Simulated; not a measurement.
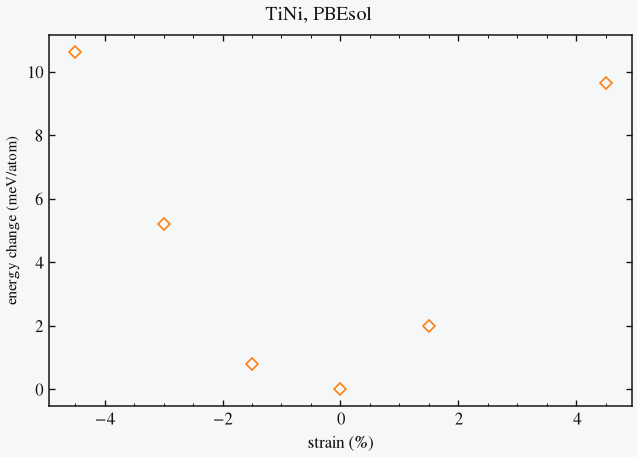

The plot gives the computed energy change against strain for TiNi, space group Pm-3m (No. 221).

Cell as given: a = 2.971 Å, b = 2.971 Å, c = 2.971 Å, α = 90.00°, β = 90.00°, γ = 90.00°; 2 atoms.

How it was computed, with an electronic-structure code: energy, stress and cell of a relaxed crystal along a series of strains, atoms and what the cell freedom names relaxed within the symmetry; plane waves with PAW datasets, Γ-centred k mesh; energies extrapolated to zero smearing. Level: PBEsol, no spin polarisation.

- wave cutoff: 420 eV
- k mesh: 18×18×18
- occupations: Gaussian
- smearing width: 0.1 eV
- strain kind: biaxial in the ab plane
- cell freedom: length and tilt of c free

The point at strain 3.0 % is left out of the plot. What does the calculation give there?

| strain (%) | energy change (meV/atom) |
| --- | --- |
| 3.0 | 5.32 |

Limits of the calculation: given cell holds a small stress on this mesh; no spin polarisation, a magnetic state may lie lower; stress is not monotonic along the series.

Wall times with 2 atoms in the input: PBEsol single point, 4 s; PBEsol cell relaxation (6 runs), 67 s to 1.9 min each. They ran on one thread of Arm Neoverse V2. The times give a sense of scale, and aren't a controlled comparison. The hosts were shared with other jobs. The program was a development build.
